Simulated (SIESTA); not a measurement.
# HfO2: 7 runs along one coordinate

System: HfO2 (12 atoms in the cell).
Method: Kohn-Sham DFT of a periodic cell, AM05, PseudoDojo 0.4 standard NC, numerical atomic orbitals, no spin polarisation (SIESTA 5.4.2).

The 7 runs differ only in the geometry, by an even scaling of the cell at fixed fractional positions. The structure derives from a Materials Project entry.

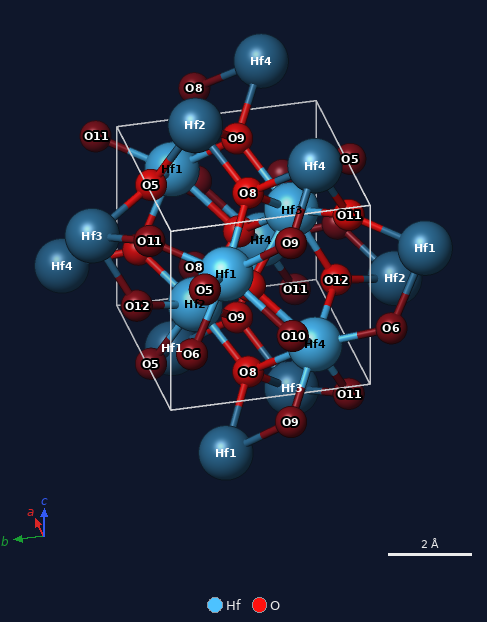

Figure 1. The structure of run 4 (ball-and-stick view of the cell of the calculation, seen at an oblique angle; neighbours outside the cell are drawn fainter; atoms are numbered from 1 in the order of the input).

## Input of run 4
```
SystemName                      HfO2
SystemLabel                     HfO2
NumberOfSpecies                 2
NumberOfAtoms                   12
%block ChemicalSpeciesLabel
  1  72 Hf
  2   8 O
%endblock ChemicalSpeciesLabel

LatticeConstant                 1.0 Ang
%block LatticeVectors
     5.2194633600     0.0000000000     0.0000000000
     0.0000000000     5.0047636900     0.0000000000
     0.0000000000     0.0000000000     5.0326850500
%endblock LatticeVectors
AtomicCoordinatesFormat         Fractional
%block AtomicCoordinatesAndAtomicSpecies
     0.9669940000     0.7325208200     0.7414403500  1  Hf
     0.5330060000     0.7325208200     0.2414403500  1  Hf
     0.4669940000     0.2674791800     0.7414403500  1  Hf
     0.0330060000     0.2674791800     0.2414403500  1  Hf
     0.6321274500     0.9286454000     0.8792672600  2  O
     0.8678725500     0.9286454000     0.3792672600  2  O
     0.2339485200     0.5398830500     0.4922923900  2  O
     0.2660514800     0.5398830500     0.9922923900  2  O
     0.7660514800     0.4601169500     0.9922923900  2  O
     0.7339485200     0.4601169500     0.4922923900  2  O
     0.1321274500     0.0713546000     0.8792672600  2  O
     0.3678725500     0.0713546000     0.3792672600  2  O
%endblock AtomicCoordinatesAndAtomicSpecies

%block kgrid.MonkhorstPack
    4   0   0  0.0
    0   4   0  0.0
    0   0   4  0.0
%endblock kgrid.MonkhorstPack
XC.Functional                   GGA
XC.Authors                      AM05
PAO.BasisSize                   DZP
PAO.EnergyShift                 0.002 Ry
Mesh.Cutoff                     800 Ry
OccupationFunction              FD
ElectronicTemperature           0.05 eV
MaxSCFIterations                120
SCF.MustConverge                false
SCF.Mixer.Method                Pulay
SCF.Mixer.Weight                0.25
SCF.Mixer.History               8
SCF.DM.Tolerance                5.0e-05
SCF.H.Tolerance                 1.0e-03 eV
WriteForces                     true
Charge.Mulliken                 end
```

Command:
```bash
siesta < HfO2.fdf > HfO2.out 2>&1
```

Run 5 differs from it as follows:
```diff
-     5.2194633600     0.0000000000     0.0000000000
-     0.0000000000     5.0047636900     0.0000000000
-     0.0000000000     0.0000000000     5.0326850500
+     5.2540303499     0.0000000000     0.0000000000
+     0.0000000000     5.0379087863     0.0000000000
+     0.0000000000     0.0000000000     5.0660150614
```

## Results, with one run withheld

| run | volume per atom (Å³) | free energy per atom, from the lowest run given (meV) | pressure (GPa) | gap on the mesh (eV) |
| --- | --- | --- | --- | --- |
| 1 | 10.298 | 49.89 | 22.26 | 4.42 |
| 2 | 10.517 | 24.38 | 15.18 | 4.35 |
| 3 | 10.736 | 8.07 | 8.82 | 4.28 |
| 4 | 10.955 | 0.00 | 3.09 | 4.21 |
| 5 | 11.175 | ? | ? | ? |
| 6 | 11.394 | 5.34 | −6.63 | 4.07 |
| 7 | 11.613 | 17.32 | −10.78 | 4.00 |

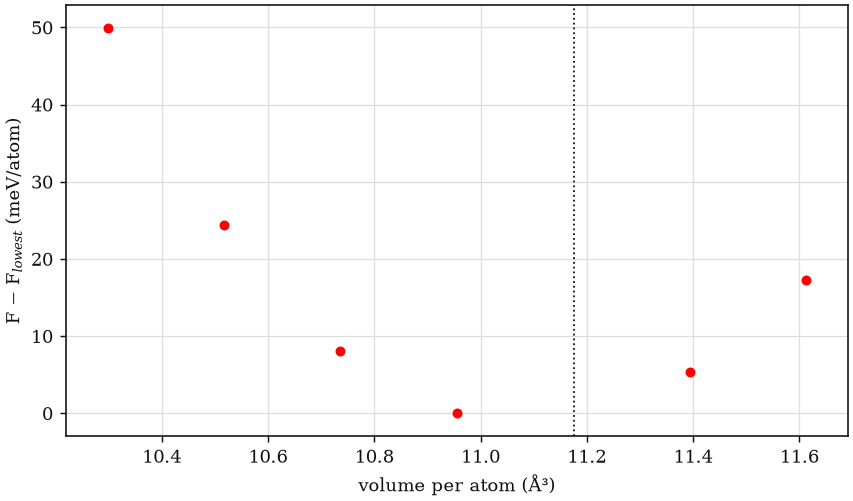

Figure 2. Free energy per atom of the runs given; the dotted line marks run 5.

Fit the runs given and predict run 5.

A cubic polynomial in V^(−2/3) (the Birch–Murnaghan form), fitted to the 6 runs given, misses them by under 0.01 meV per atom. With x = V^(−2/3) − 0.20338 Å⁻², it reads F = 1.2192 + 2211.9 x + 4.9777e+05 x² + 5.3365e+05 x³ (meV per atom). At run 5 it gives −0.66 meV per atom, and the run itself gives −0.65. The slope of the fit gives a pressure −dF/dV of −2.05 GPa there, and the run prints −2.02 GPa. The fit has its minimum at 11.085 Å³ per atom, where V d²F/dV² gives 257 GPa. Cell shape and fractional positions are held, so this is the stiffness under even scaling; the relaxed bulk modulus wasn't computed. The gap on the mesh goes, without turning, from 4.42 eV in run 1 to 4.00 eV in run 7; run 5 has 4.14 eV. These are gaps of this functional on this mesh, which can miss the band edges; they aren't the measured gap.

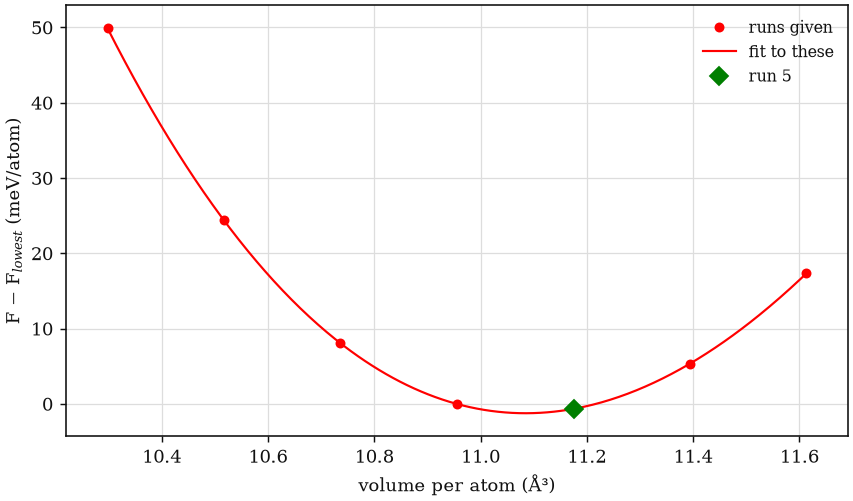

Figure 3. The fit and the withheld run.

## Some lines of the output (run 5)
```
[...]
outcell: Cell volume (Ang**3)        :    134.0940
stepf: Fermi-Dirac step function
siesta: Etot    =     -9706.123799
siesta: FreeEng =     -9706.123799
        iscf     Eharris(eV)        E_KS(eV)     FreeEng(eV)     dDmax    Ef(eV) dHmax(eV)
siesta: E_KS(eV) =            -9735.7741
siesta: E_KS - E_eggbox =     -9735.7741
siesta: Etot    =     -9735.774101
siesta: FreeEng =     -9735.774101
siesta:         Fermi =      -5.430215
siesta: Cell volume =        134.094002 Ang**3
    Orbital volume contribution        =           9.448796 eV
```

Notes on the run: xc_check: WARNING: Pseudopotential generated with GGA PBEsol functional. Spin–orbit coupling is left out, which matters for Hf. With a small basis of atomic orbitals these values can differ much from converged plane-wave results.

Cost: 7 timed runs behind this (AM05 single point; inputs of 12 atoms) needed 4.4 to 5.1 min of wall time each (median 4.8 min), on one thread of Arm Neoverse V2. The hosts were shared with other jobs, which can slow a run.
